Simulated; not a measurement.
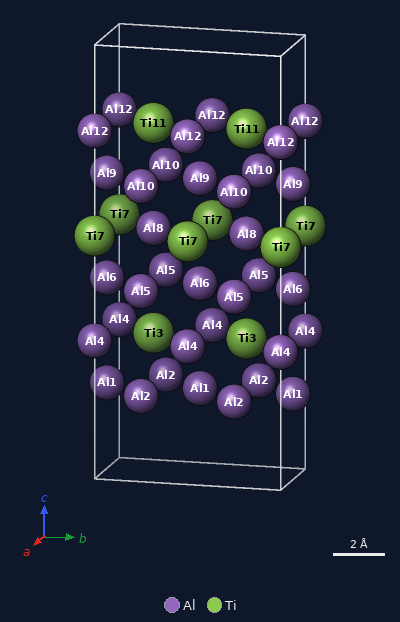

**Figure 1.** The structure as given in the input (spheres-only view of the 1 × 2 repeat of the cell, with the vacuum cut short, seen slightly off an axis; atoms are numbered from 1 in the order of the input).

## Single-point calculation of TiAl$_{3}$

The run: single-point calculation of TiAl$_{3}$ (slab, 12 atoms in the cell). Method and program: DFT r2SCAN, scalar-relativistic, plane waves, PAW, no spin polarisation.

The structure derives from a Materials Project entry. It belongs to a series of runs on one base structure; here: vacuum: 10. Figures and captions count atoms from 1; the log counts them from 0 in places.

The program's output:
```
Engine: dft, x86_64-unknown-linux-gnu
Pseudopotentials: kind: paw
Pseudopotential: Al, paw, valence charge 3, recommended cutoff 500 eV (meta_gga), Al.paw
Pseudopotential: Ti, paw, valence charge 12, recommended cutoff 500 eV (meta_gga), Ti.paw
Functional definition: r2SCAN
  parameter k0 = 0.174
  parameter k1 = 0.065
  parameter a1 = 4.9479
  exchange = r2scan_x(k0 = k0, k1 = k1, a1 = a1)
  correlation = r2scan_c
Crystal: 12 atoms, lattice volume = 302.766 Å³
Basis set: ecut = 500 eV, 7587 PW (Γ), exchange–correlation on 120×120×640 points (64 copies of the dense FFT grid, shifted against one another)
Bands: 44, of which v1, the nominal top of the filled ones, is band 32 counted from 1 (31 counted from 0)
Symmetry: 8 space group operations
Space group: P4mm (ITA 99), of the structure as read, at distance tolerance 6.7e-5 Å
k-points: 15 of 81
Non-local potential: Al, projectors of the file, l = 0: 2, l = 1: 2, l = 2: 1
Non-local potential: Ti, projectors of the file, l = 0: 3, l = 1: 2, l = 2: 3, l = 3: 1
PAW form: soft (Blöchl's): semilocal exchange-correlation on the pseudo side does not see the compensation charge
PAW frozen core: Al, regenerated for the run's functional (the file was generated under x = pbe(κ = 0.804, μ = 0.2195149727645171), c = pbe(β = 0.06672455060314922))
PAW frozen core: Ti, regenerated for the run's functional (the file was generated under x = pbe(κ = 0.804, μ = 0.2195149727645171), c = pbe(β = 0.06672455060314922))
PAW one-centre angular grid: Al, 302 points (default); XC on 160 Gauss nodes
PAW one-centre angular grid: Ti, 590 points (default); XC on 160 Gauss nodes
Initial density: superposition of atomic densities (neutral atoms: chi_scale 0, normalization atom), corrected by the library's trained network
Initial wavefunctions: pseudopotential atomic-orbital guess
Functional: x = r2scan, c = r2scan; τ floored in thin density (d = 2e-4 eV/Å³)
SCF iter   1: F=—  HF=-12378.318735 eV  |F-HF|=—  |Δ(HF+E_count)|=         —  Δρ=1.00e-2  dr2=1.50e0  dr2_τ=7.84e-2  ethr=1.77e-3  p=0.022 e·Å  D=1.29e-2 V/Å  ΔV_dip=-0.27 eV  dr2_dipole=1.55e0  V_vac-E_F(+/−)=3.99/4.27 eV  ⟨swp⟩=10.3  Hψ=3642  notcnv=0
efield: sawtooth ramp at fractional position 0.9800 (placed from the atoms, in the widest stretch of the axis that holds none; the zero of the levels goes with the place), width 0.0400; the density the first Hamiltonian is built on has a dipole p = 0.022 e·Å; the dipole correction subtracts the counter field D = 1.29e-2 V/Å, which shifts the + side's vacuum level by -0.27 eV against the − side's; the planar-averaged density in the ramp window peaks in size at 3.2e-4 e/Å³
preconditioner: auto → LDOS  [metal: Δε(μ)=0.083 eV  Ē_g=5.405 eV  σ=0.100 eV  W_gap=0.39  n_scr=48 (ndim 8)  ℏωp=13.3 eV  f_vac=0.283  D(μ)=6.88/eV (n_scr^D=40)  β→1.0]
SCF iter   2: F=—  HF=-12378.416613 eV  |F-HF|=—  |Δ(HF+E_count)|=   9.79e-2  Δρ=6.37e-3  dr2=1.57e-1  dr2_τ=1.57e-2  ethr=1.77e-3  p=0.004 e·Å  D=2.25e-3 V/Å  ΔV_dip=-0.05 eV  dr2_dipole=4.35e-2  V_vac-E_F(+/−)=4.15/4.20 eV  ⟨swp⟩=3.7  Hψ=1369  notcnv=0  defer=53
SCF iter   3: F=—  HF=-12378.411362 eV  |F-HF|=—  |Δ(HF+E_count)|=   5.25e-3  Δρ=3.51e-3  dr2=5.90e-2  dr2_τ=5.29e-3  ethr=2.50e-4  p=0.005 e·Å  D=2.71e-3 V/Å  ΔV_dip=-0.06 eV  dr2_dipole=6.41e-3  V_vac-E_F(+/−)=4.13/4.19 eV  ⟨swp⟩=2.2  Hψ=1185  notcnv=0  defer=53
SCF iter   4: F=—  HF=-12378.403425 eV  |F-HF|=—  |Δ(HF+E_count)|=   7.94e-3  Δρ=5.62e-4  dr2=2.18e-3  dr2_τ=1.10e-5  ethr=9.37e-5  p=0.003 e·Å  D=1.80e-3 V/Å  ΔV_dip=-0.04 eV  dr2_dipole=2.10e-4  V_vac-E_F(+/−)=4.15/4.19 eV  ⟨swp⟩=2.7  Hψ=1250  notcnv=0  defer=53
SCF iter   5: F=—  HF=-12378.403479 eV  |F-HF|=—  |Δ(HF+E_count)|=   5.42e-5  Δρ=2.37e-4  dr2=3.10e-4  dr2_τ=1.72e-5  ethr=3.45e-6  p=0.002 e·Å  D=1.25e-3 V/Å  ΔV_dip=-0.03 eV  dr2_dipole=6.76e-5  V_vac-E_F(+/−)=4.17/4.20 eV  ⟨swp⟩=2.1  Hψ=839  notcnv=0  defer=53
SCF iter   6: F=—  HF=-12378.403523 eV  |F-HF|=—  |Δ(HF+E_count)|=   4.32e-5  Δρ=1.15e-4  dr2=1.82e-4  dr2_τ=7.17e-7  ethr=4.91e-7  p=0.001 e·Å  D=7.62e-4 V/Å  ΔV_dip=-0.02 eV  dr2_dipole=8.48e-5  V_vac-E_F(+/−)=4.18/4.20 eV  ⟨swp⟩=2.1  Hψ=924  notcnv=0  defer=53
SCF iter   7: F=—  HF=-12378.403532 eV  |F-HF|=—  |Δ(HF+E_count)|=   9.04e-6  Δρ=5.61e-5  dr2=3.25e-5  dr2_τ=1.00e-7  ethr=2.88e-7  p=0.001 e·Å  D=6.09e-4 V/Å  ΔV_dip=-0.01 eV  dr2_dipole=1.81e-5  V_vac-E_F(+/−)=4.18/4.20 eV  ⟨swp⟩=1.0  Hψ=607  notcnv=0  defer=53
SCF iter   8: F=—  HF=-12378.403615 eV  |F-HF|=—  |Δ(HF+E_count)|=   8.36e-5  Δρ=7.72e-6  dr2=3.36e-7  dr2_τ=2.91e-8  ethr=5.15e-8  p=0.001 e·Å  D=5.24e-4 V/Å  ΔV_dip=-0.01 eV  dr2_dipole=1.39e-7  V_vac-E_F(+/−)=4.19/4.20 eV  ⟨swp⟩=2.0  Hψ=759  notcnv=0  defer=53
SCF iter   9: F=—  HF=-12378.403615 eV  |F-HF|=—  |Δ(HF+E_count)|=   1.26e-8  Δρ=3.21e-6  dr2=2.86e-7  dr2_τ=1.82e-9  ethr=1.59e-10  p=0.001 e·Å  D=5.24e-4 V/Å  ΔV_dip=-0.01 eV  dr2_dipole=2.87e-7  V_vac-E_F(+/−)=4.19/4.20 eV  ⟨swp⟩=20.5  Hψ=3848  notcnv=0
SCF iter  10: F=-12378.403615 eV  HF=-12378.403615 eV  |F-HF|=6.47e-8  |Δ(HF+E_count)|=   2.13e-9  Δρ=2.05e-6  dr2=4.67e-8  dr2_τ=1.20e-9  ethr=1.59e-10  p=0.001 e·Å  D=5.21e-4 V/Å  ΔV_dip=-0.01 eV  dr2_dipole=1.85e-8  V_vac-E_F(+/−)=4.19/4.20 eV  ⟨swp⟩=4.8  Hψ=2422  notcnv=0
WARN: efield: at this solve's end the planar-averaged density reaches 2.17e-4 e/Å³ inside the ramp window [0.9317, 0.0683] (bound 1e-5 e/Å³); the window's nearer edge stands 3.59 Å from this solve's nearest atom along the axis. Its work functions, free energy, forces, stress, dipole, levels and responses can be off, and this figure does not tell by how much. The cell may have no vacuum along `efield.axis`. A short vacuum, a low `basis.ecutwfc` or `basis.ecutrho_ratio` and negative occupations (`scf.occupations.method`) can put density there. See the manual's quickstart, § The vacuum guard
SCF 1 converged in 10 iterations: F = -12378.403615 eV  dr2 = 4.67e-8
  greatest PAW one-centre occupation: 1.001 electrons in one spin orbital (limit 2), on the Ti atom at site 10 (counted from 0), in its partial waves of l = 1
```

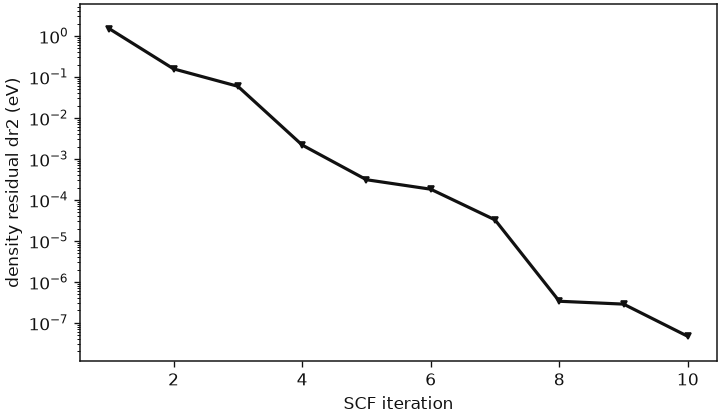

**Figure 2.** Convergence of the self-consistent field: density residual dr2 against the SCF iteration. The residual falls at every step.

```
SCF converged after 10 iterations
Free energy (F): -12378.403615 eV
Harris-Foulkes:  -12378.403615 eV  (|F-HF|=6.47e-8)
Internal energy: -12378.359955 eV  (E = F + TS)
E sigma→0 (E₀):  -12378.381785 eV
Entropy (-TS):   -0.043660 eV (-3.638 meV/atom)
Fermi energy:    4.632230 eV
Dipole field:    D = 0.000670 V/Å  (p = 0.001121 e·Å, saw-weighted, corrected)
Work function:   Φ+ = 4.1854 eV (in doubt: plateau slope 3.0e-2 eV/Å)   Φ− = 4.2010 eV (in doubt: plateau slope 1.8e-2 eV/Å)
Levels:          The Fermi level and band energies are counted from a zero that moves with the ramp; work functions are not
Vacuum region:   at the solve's end the planar-averaged density reaches 2.17e-4 e/Å³ inside the ramp window [0.9317, 0.0683] (bound 1e-5 e/Å³)
--- Per-component energies (eV) ---
  E_band       = -821.991315
  E_kinetic    = 1026.452721
  E_local      = -16301.279071  (includes V_loc(G=0)·N_el)
  E_nonlocal   = 114.699323
  E_hartree    = 7776.038878
  E_xc         = -608.368638
  E_vxc        = -677.054783  (∫ρ·V_xc dr)
  E_paw        = -7431.382892  (= ΣΔE_a)
  E_vpaw       = -575.115761  (= ΣTr[D̂ρ^β])
  E_aug_tail   = 0.000273  (compensation charges beyond the density's cutoff)
  E_vtau       = 38.241808  (kinetic-family band-sum trace: ∫τ·v_τ [+ j·A + Jᵃ·Aᵃ] dr)
  E_efield     = 0.000000  (sawtooth field / dipole correction)
  E_vefield    = -0.019355  (∫n·V_field dr)
  E_ewald      = 3046.780794
  E_core_change = -1.301344  (= ΣΔE_core)
  E_smearing   = -0.043660  (= −TS)
  E_closure    = 0.000000  (closes the sum)
  Σ components = -12378.403615   (vs F -12378.403615, Δ=0.00e0)
--- Forces (eV/Å), atoms counted from 1 ---
  atom   1  Al     0.00000000     0.00000000     0.40198103
  atom   2  Al     0.00000000     0.00000000     0.40198103
  atom   3  Ti     0.00000000     0.00000000    -0.69102352
  atom   4  Al    -0.00000000     0.00000000     0.08738581
  atom   5  Al     0.00000000     0.00000000    -0.06601328
  atom   6  Al    -0.00000000     0.00000000    -0.06601328
  atom   7  Ti    -0.00000000     0.00000000    -0.21448345
  atom   8  Al     0.00000000     0.00000000     0.07336413
  atom   9  Al    -0.00000000     0.00000000     0.13929348
  atom  10  Al     0.00000000     0.00000000     0.13929348
  atom  11  Ti     0.00000000     0.00000000    -0.23173583
  atom  12  Al    -0.00000000     0.00000000     0.02582634
  max |Σ_I F_I| component: 1.44e-4 eV/Å
--- Stress (GPa, compression-positive) ---
       -0.726788       0.000000       0.000000
        0.000000      -0.726788       0.000000
       -0.000000       0.000000      -1.363775
  P = ⅓ Tr σ = -0.9391 GPa (-9.391 kbar)
--- Band table (eV; the first three rows and the last of 15) ---
  k-point 0: bands = ["-54.6343", "-54.4267", "-54.3026", "-29.9968", "-29.7751", "-29.7751", "-29.6746", "-29.6746", "-29.6410", "-29.5534", "-29.5534", "-29.5059", "-6.0560", "-5.4699", "-4.6403", "-2.8544", "-1.3652", "0.3776", "2.2362", "2.5206", "2.8166", "3.2326", "3.2326", "3.3765", "3.3765", "3.5193", "3.7685", "3.7770", "3.7770", "4.2891", "4.7000", "5.3392", "5.4201", "5.4201", "5.4345", "5.4962", "5.8418", "5.8418", "6.4930", "6.7862", "6.9756", "6.9756", "7.4076", "7.5450"]
  k-point 1: bands = ["-54.6341", "-54.4265", "-54.3024", "-29.9966", "-29.7783", "-29.7749", "-29.6781", "-29.6744", "-29.6407", "-29.5569", "-29.5531", "-29.5055", "-5.9203", "-5.3376", "-4.5159", "-2.7270", "-1.2509", "0.4837", "1.7001", "1.9974", "2.2044", "2.7643", "3.2349", "3.3036", "3.4041", "3.4777", "3.7005", "3.7791", "3.8189", "4.6327", "4.9323", "4.9611", "5.1396", "5.3710", "5.3948", "5.6579", "5.7025", "6.2474", "6.3251", "6.7482", "7.1426", "7.3122", "7.4122", "7.7992"]
  k-point 2: bands = ["-54.6337", "-54.4261", "-54.3020", "-29.9959", "-29.7865", "-29.7743", "-29.6871", "-29.6737", "-29.6398", "-29.5658", "-29.5525", "-29.5046", "-5.5169", "-4.9444", "-4.1457", "-2.3646", "-0.9566", "0.2284", "0.5757", "0.8045", "1.2795", "2.4930", "2.8404", "3.3861", "3.4132", "3.5118", "3.6685", "3.8020", "3.9142", "4.5022", "4.5237", "4.8790", "5.2930", "5.3218", "5.5460", "5.7523", "5.9389", "6.0151", "6.2648", "6.6778", "7.0475", "7.6885", "7.7535", "8.0975"]
  k-point 14: bands = ["-54.6319", "-54.4241", "-54.3000", "-29.9923", "-29.7981", "-29.7980", "-29.6998", "-29.6997", "-29.6352", "-29.5785", "-29.5784", "-29.5001", "-2.1640", "-1.8315", "-1.3208", "-0.7387", "-0.7192", "-0.5464", "-0.3430", "-0.1607", "0.1269", "0.5630", "0.7566", "1.3817", "1.4854", "1.9708", "2.2255", "2.5947", "2.8813", "2.9157", "3.2931", "4.4377", "4.6211", "4.6295", "4.7519", "5.8693", "6.3005", "6.3867", "6.4772", "6.4857", "6.6427", "6.7354", "6.7926", "7.3336"]
```

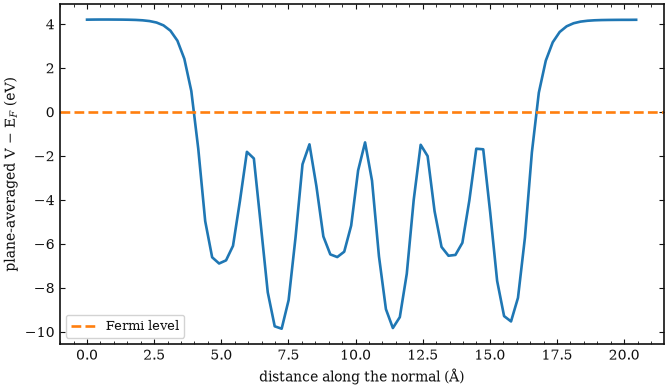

**Figure 3.** Plane average of the electrostatic potential energy of an electron across the cell, from the Fermi level. The vacuum level lies 4.19 eV above the Fermi level.

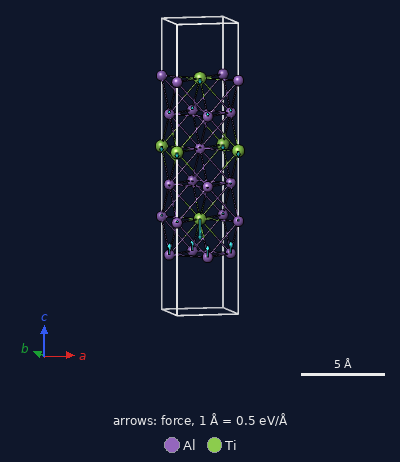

**Figure 4.** Forces on the atoms as teal arrows (ball-and-stick view of the cell of the calculation, with the vacuum cut short, seen slightly off an axis); the smallest are left out. The largest act on Ti3 (0.69 eV/Å); Al1, Al2 (0.40 eV/Å); Ti11 (0.23 eV/Å); Ti7 (0.21 eV/Å). Atoms are counted from 1 in the order of the input and aren't labelled in the picture. The geometry is not a stationary point of this energy.

The run was set up as follows.

The input:
```yaml
crystal:
  lattice:
    - [3.8240007095, 0.0, 0.0]
    - [0.0, 3.8240007095, 0.0]
    - [0.0, 0.0, 20.7047876048]
  atoms:
    - { symbol: Al, position: [0.5, 0.0, 0.2414900406] }
    - { symbol: Al, position: [0.0, 0.5, 0.2414900406] }
    - { symbol: Ti, position: [0.5, 0.5, 0.3448940244] }
    - { symbol: Al, position: [0.0, 0.0, 0.3448940244] }
    - { symbol: Al, position: [0.0, 0.5, 0.4482980081] }
    - { symbol: Al, position: [0.5, 0.0, 0.4482980081] }
    - { symbol: Ti, position: [0.0, 0.0, 0.5517019919] }
    - { symbol: Al, position: [0.5, 0.5, 0.5517019919] }
    - { symbol: Al, position: [0.5, 0.0, 0.6551059756] }
    - { symbol: Al, position: [0.0, 0.5, 0.6551059756] }
    - { symbol: Ti, position: [0.5, 0.5, 0.7585099594] }
    - { symbol: Al, position: [0.0, 0.0, 0.7585099594] }
basis:
  ecutwfc: 500
kpoints:
  mp_grid: { grid: [9, 9, 1] }
hamiltonian:
  xc: r2scan
scf:
  occupations: { method: gaussian, width: 0.1 }
output:
  forces: true
  stress: true
  eigenvalues: true
efield:
  axis: 3
  dipole_correction: true
  ramp_width: 0.04
```

Command:
```bash
dft run input.yaml --threads 1 --pin off --max-ram 2560MiB --backend cpu --events-out ev --progress --plain --runs-dir out
```

Key numbers:

| quantity | value |
| --- | --- |
| outcome | converged |
| electrons treated | 63 |
| free energy | −12378.4036 eV |
| work function, top face | 4.19 eV |
| work function, bottom face | 4.20 eV |
| Fermi energy | 4.632 eV |
| gap on the k-point mesh | none (metallic) |
| work function (upper face) | 4.19 eV |
| largest force (length of the vector) | 0.691 eV/Å |
| hardware | 1 thread of AMD EPYC (Zen 3), 32 GiB of memory available, shared host |
| wall time | 61 s |
| peak memory | 1.1 GiB |

Remarks:

Warnings of the run: the density in the vacuum is higher than it should be, so vacuum levels may be off.
